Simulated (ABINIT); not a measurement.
Optical-spectrum calculation of CaSi (part 1 of 2)

The run: optical-spectrum calculation of CaSi (4 atoms in the cell). Method and program: Kohn-Sham DFT of a periodic cell, PBEsol, PseudoDojo NC SR PBEsol v0.4.1 standard, no spin polarisation (ABINIT 10.8.3).

The structure derives from an entry of the Crystallography Open Database.

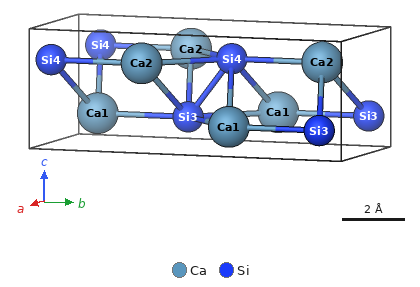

*The structure as given in the input (ball-and-stick view of the cell 2 times as large as that of the calculation, set on its symmetry axes, seen slightly off an axis; atoms are numbered from 1 in the order of the input). An atom can appear more than once, as a periodic image.*

Near neighbours in the periodic cell (some may lie outside the picture): Ca has 7 Si at 3.11 to 3.23 Å; Si has 7 Ca at 3.11 to 3.23 Å and 2 Si at 2.47 Å.

## The input
```
# Datasets
ndtset 3

# Pseudopotentials
pp_dirpath "./"
pseudos "Ca.upf, Si.upf"

# Structure
acell 3*1.0
rprim
     4.3369214560   -10.1997967577     0.0000000000
     4.3369214560    10.1997967577     0.0000000000
     0.0000000000     0.0000000000     7.3888291473
ntypat 2
znucl 20 14
natom 4
typat 1 1 2 2
chkprim 0
chksymtnons 0
tolsym 1.0e-6
xred
   0.3600000000   0.6400000000            1/4
   0.6400000000   0.3600000000            3/4
   0.0700000000   0.9300000000            1/4
   0.9300000000   0.0700000000            3/4

# Plane-wave basis
ecut 28.0

# k points
ngkpt 8 8 8
nshiftk 1
shiftk 0.0 0.0 0.0
istwfk *1

# Exchange and correlation
ixc -116133

# Bands and occupations
occopt 3
tsmear 0.05 eV

# SCF cycle
nstep 80

# Output
iomode 3
prteig 0
prtebands 0

# Dataset 1: ground state
nband1 18
tolvrs1 1.0e-12
prtden1 1
prtwf1 0
kptopt1 1

# Dataset 2: empty bands at fixed density
iscf2 -3
getden2 1
nband2 26
nbdbuf2 4
tolwfr2 1.0e-12
nstep2 120
prtden2 0
kptopt2 1

# Dataset 3: wave functions and velocity matrix elements in the full zone
optdriver3 8
wfk_task3 "wfk_optics_fullbz"
getwfk3 2
nband3 22
kptopt3 1
prtevk3 1
inclvkb3 2
```

## File optic.abi
```
&FILES
 ddkfile_1 = 'runo_DS3_1_EVK.nc',
 ddkfile_2 = 'runo_DS3_2_EVK.nc',
 ddkfile_3 = 'runo_DS3_3_EVK.nc',
 wfkfile = 'runo_DS3_WFK.nc'
/
&PARAMETERS
 broadening = 0.003675,
 domega = 0.002,
 maxomega = 0.8,
 scissor = 0.000000,
 tolerance = 0.002
/
&COMPUTATIONS
 num_lin_comp = 3,
 lin_comp = 11,22,33,
 num_nonlin_comp = 0
/
```

Run as:
```bash
abinit run.abi > log 2>&1
optic optic.abi > optic.log 2>&1
```

## Log
```
.Version 10.8.3 of ABINIT
 DATASET    1 : space group Cm c m (# 63); Bravais oC (1-face-center ortho.)
================================================================================
 Values of the parameters that define the memory need for DATASET  1.
     intxc =       0    ionmov =       0      iscf =       7    lmnmax =       6
     lnmax =       6     mgfft =      54  mpssoang =       3    mqgrid =    3001
     natom =       4  nloc_mem =       1    nspden =       1   nspinor =       1
    nsppol =       1      nsym =       8    n1xccc =    2501    ntypat =       2
    occopt =       3   xclevel =       2
       mpw =        4658          nfft =      104976          nkpt =         105
================================================================================
================================================================================

 DATASET    2 : space group Cm c m (# 63); Bravais oC (1-face-center ortho.)
================================================================================
 Values of the parameters that define the memory need for DATASET  2.
     intxc =       0    ionmov =       0      iscf =      -3    lmnmax =       6
     lnmax =       6     mgfft =      54  mpssoang =       3    mqgrid =    3001
     natom =       4  nloc_mem =       1    nspden =       1   nspinor =       1
    nsppol =       1      nsym =       8    n1xccc =    2501    ntypat =       2
    occopt =       3   xclevel =       2
       mpw =        4658          nfft =      104976          nkpt =         105
================================================================================
================================================================================

 DATASET    3 : space group Cm c m (# 63); Bravais oC (1-face-center ortho.)
================================================================================
 Values of the parameters that define the memory need for DATASET  3.
     intxc =       0    ionmov =       0      iscf =       7    lmnmax =       6
     lnmax =       6     mgfft =      54  mpssoang =       3    mqgrid =    3001
     natom =       4  nloc_mem =       1    nspden =       1   nspinor =       1
    nsppol =       1      nsym =       8    n1xccc =    2501    ntypat =       2
    occopt =       3   xclevel =       2
       mpw =        4658          nfft =      104976          nkpt =         105
================================================================================
================================================================================

--------------------------------------------------------------------------------
------------- Echo of variables that govern the present computation ------------
--------------------------------------------------------------------------------
 -outvars: echo values of preprocessed input variables --------
            acell      1.0000000000E+00  1.0000000000E+00  1.0000000000E+00 Bohr
              amu      4.00780000E+01  2.80855000E+01
          chkprim           0
      chksymtnons           0
             ecut      2.80000000E+01 Hartree
           getden1          0
           getden2          1
           getden3          0
           getwfk1          0
           getwfk2          0
           getwfk3          2
             iscf1          7
             iscf2         -3
             iscf3          7
                       outvar_i_n : Printing only first  50 k-points.
              ixc     -116133
           jdtset        1    2    3
                       outvar_i_n : Printing only first  50 k-points.
         kptrlatt        8    0    0      0    8    0      0    0    8
          kptrlen      5.91106332E+01
            natom           4
            nband1         18
            nband2         26
            nband3         22
           nbdbuf1          0
           nbdbuf2          4
           nbdbuf3          0
           ndtset           3
            ngfft          54      54      36
             nkpt         105
            nstep1         80
            nstep2        120
            nstep3         80
             nsym           8
           ntypat           2
                       prtocc : prtvol=0, do not print more k-points.
                       prtocc : prtvol=0, do not print more k-points.
                       prtocc : prtvol=0, do not print more k-points.
           occopt           3
        optdriver1          0
        optdriver2          0
        optdriver3          8
           prtden1          1
           prtden2          0
           prtden3          1
        prtebands           0
           prteig           0
           prtevk1          0
           prtevk2          0
           prtevk3          1
            prtwf1          0
            prtwf2          1
            prtwf3          1
            rprim      4.3369214560E+00 -1.0199796758E+01  0.0000000000E+00
                       4.3369214560E+00  1.0199796758E+01  0.0000000000E+00
                       0.0000000000E+00  0.0000000000E+00  7.3888291473E+00
          spgroup          63
           tolsym      1.00000000E-06
           tolvrs1     1.00000000E-12
           tolvrs2     0.00000000E+00
           tolvrs3     0.00000000E+00
           tolwfr1     0.00000000E+00
           tolwfr2     1.00000000E-12
           tolwfr3     0.00000000E+00
           tsmear      1.83746611E-03 Hartree
            typat      1  1  2  2
         wfk_task1          0
         wfk_task2          0
         wfk_task3          7
                       outvars : Printing only first  50 k-points.
           xangst      2.2949999984E+00  1.5112999990E+00  9.7749999934E-01
                       2.2949999984E+00 -1.5112999990E+00  2.9324999980E+00
                       2.2949999984E+00  4.6418499969E+00  9.7749999934E-01
                       2.2949999984E+00 -4.6418499969E+00  2.9324999980E+00
            xcart      4.3369214560E+00  2.8559430922E+00  1.8472072868E+00
                       4.3369214560E+00 -2.8559430922E+00  5.5416218605E+00
                       4.3369214560E+00  8.7718252116E+00  1.8472072868E+00
                       4.3369214560E+00 -8.7718252116E+00  5.5416218605E+00
             xred      3.6000000000E-01  6.4000000000E-01  2.5000000000E-01
                       6.4000000000E-01  3.6000000000E-01  7.5000000000E-01
                       7.0000000000E-02  9.3000000000E-01  2.5000000000E-01
                       9.3000000000E-01  7.0000000000E-02  7.5000000000E-01
            znucl       20.00000   14.00000

================================================================================

 chkinp: Checking input parameters for consistency, jdtset=   1.

 chkinp: Checking input parameters for consistency, jdtset=   2.

 chkinp: Checking input parameters for consistency, jdtset=   3.

================================================================================
== DATASET  1 ==================================================================

--- !DatasetInfo
iteration_state: {dtset: 1, }
dimensions: {natom: 4, nkpt: 105, mband: 18, nsppol: 1, nspinor: 1, nspden: 1, mpw: 4658, }
cutoff_energies: {ecut:  28.0, pawecutdg:  -1.0, }
electrons: {nelect:   2.80000000E+01, charge:   0.00000000E+00, occopt:   3.00000000E+00, tsmear:   1.83746611E-03, }
meta: {optdriver: 0, ionmov: 0, optcell: 0, iscf: 7, paral_kgb: 0, }
...

 Real(R)+Recip(G) space primitive vectors, cartesian coordinates (Bohr,Bohr^-1):
 R(1)=  4.3369215-10.1997968  0.0000000  G(1)=  0.1152892 -0.0490206  0.0000000
 R(2)=  4.3369215 10.1997968  0.0000000  G(2)=  0.1152892  0.0490206  0.0000000
 R(3)=  0.0000000  0.0000000  7.3888291  G(3)=  0.0000000  0.0000000  0.1353394
 Unit cell volume ucvol=  6.5370032E+02 bohr^3
 Angles (23,13,12)=  9.00000000E+01  9.00000000E+01  1.33929911E+02 degrees

 getcut: wavevector=  0.0000  0.0000  0.0000  ngfft=  54  54  36
         ecut(hartree)=     28.000   => boxcut(ratio)=   2.04542

--- Pseudopotential description ------------------------------------------------
- pspini: atom type   1  psp file is ./Ca.upf
  20.00000  10.00000  180301                  znucl, zion, pspdat
12 -116133 2 -1 1746                          pspcod,pspxc,lmax,lloc,mmax
     nproj     2     2     2

- pspini: atom type   2  psp file is ./Si.upf
  14.00000   4.00000  180301                  znucl, zion, pspdat
12 -116133 2 -1 1510                          pspcod,pspxc,lmax,lloc,mmax
     nproj     2     2     2

   1.13823901E+03                                ecore*ucvol(ha*bohr**3)
--------------------------------------------------------------------------------

================================================================================

--- !BeginCycle
iteration_state: {dtset: 1, }
solver: {iscf: 7, nstep: 80, nline: 4, wfoptalg: 0, }
tolerances: {tolvrs: 1.00E-12, }
...

     iter   Etot(hartree)      deltaE(h)  residm     vres2
 ETOT  1  -85.763802239231    -8.576E+01 4.410E-02 2.225E+02
 ETOT  2  -85.830657114635    -6.685E-02 1.597E-02 1.958E+01
 ETOT  3  -85.832789174647    -2.132E-03 7.544E-03 9.991E-01
 ETOT  4  -85.832915670624    -1.265E-04 3.852E-03 3.981E-02
 ETOT  5  -85.832923926694    -8.256E-06 6.028E-03 7.324E-03
 ETOT  6  -85.832925028962    -1.102E-06 1.631E-03 2.727E-04
 ETOT  7  -85.832925123871    -9.491E-08 2.397E-03 2.028E-05
 ETOT  8  -85.832925133064    -9.193E-09 1.299E-03 4.682E-07
 ETOT  9  -85.832925134136    -1.072E-09 1.517E-03 3.031E-08
 ETOT 10  -85.832925134301    -1.645E-10 5.334E-04 8.717E-09
 ETOT 11  -85.832925134332    -3.077E-11 6.186E-04 4.935E-10
 ETOT 12  -85.832925134337    -5.471E-12 3.786E-04 5.967E-11
 ETOT 13  -85.832925134337    -4.690E-13 4.260E-04 6.762E-12
 ETOT 14  -85.832925134338    -8.384E-13 2.510E-04 1.692E-13

 At SCF step   14       vres2   =  1.69E-13 < tolvrs=  1.00E-12 =>converged.

 Cartesian components of stress tensor (hartree/bohr^3)
  sigma(1 1)=  1.15753413E-04  sigma(3 2)=  0.00000000E+00
  sigma(2 2)=  9.79828085E-05  sigma(3 1)=  0.00000000E+00
  sigma(3 3)=  1.02441923E-04  sigma(2 1)=  0.00000000E+00

--- !ResultsGS
iteration_state: {dtset: 1, }
comment   : Summary of ground state results
lattice_vectors:
- [  4.3369215, -10.1997968,   0.0000000, ]
- [  4.3369215,  10.1997968,   0.0000000, ]
- [  0.0000000,   0.0000000,   7.3888291, ]
lattice_lengths: [  11.08353,   11.08353,    7.38883, ]
lattice_angles: [ 90.000,  90.000, 133.930, ] # degrees, (23, 13, 12)
lattice_volume:   6.5370032E+02
convergence: {deltae: -8.384E-13, res2:  1.692E-13, residm:  2.510E-04, diffor: null, }
etotal    :  -8.58329251E+01
entropy   :   0.00000000E+00
fermie    :   2.09363983E-01
cartesian_stress_tensor: # hartree/bohr^3
- [  1.15753413E-04,   0.00000000E+00,   0.00000000E+00, ]
- [  0.00000000E+00,   9.79828085E-05,   0.00000000E+00, ]
- [  0.00000000E+00,   0.00000000E+00,   1.02441923E-04, ]
pressure_GPa:  -3.1008E+00
xred      :
- [  3.6000E-01,   6.4000E-01,   2.5000E-01, Ca]
- [  6.4000E-01,   3.6000E-01,   7.5000E-01, Ca]
- [  7.0000E-02,   9.3000E-01,   2.5000E-01, Si]
- [  9.3000E-01,   7.0000E-02,   7.5000E-01, Si]
cartesian_forces: # hartree/bohr
- [ -2.53328501E-19,  -2.05327988E-03,   3.73673976E-31, ]
- [ -3.80347167E-19,   2.05327988E-03,  -2.66909983E-31, ]
- [  1.78978963E-19,   3.65115846E-03,  -5.33819966E-32, ]
- [  4.54696705E-19,  -3.65115846E-03,  -5.33819966E-32, ]
force_length_stats: {min:   2.05327988E-03, max:   3.65115846E-03, mean:   2.85221917E-03, }
...

 Integrated electronic density in atomic spheres:
```

Timing: the ABINIT run behind this (4 atoms in its input) needed 10 min of wall time on one thread of AMD EPYC 9R45 (Zen 5). The host was shared with other jobs.
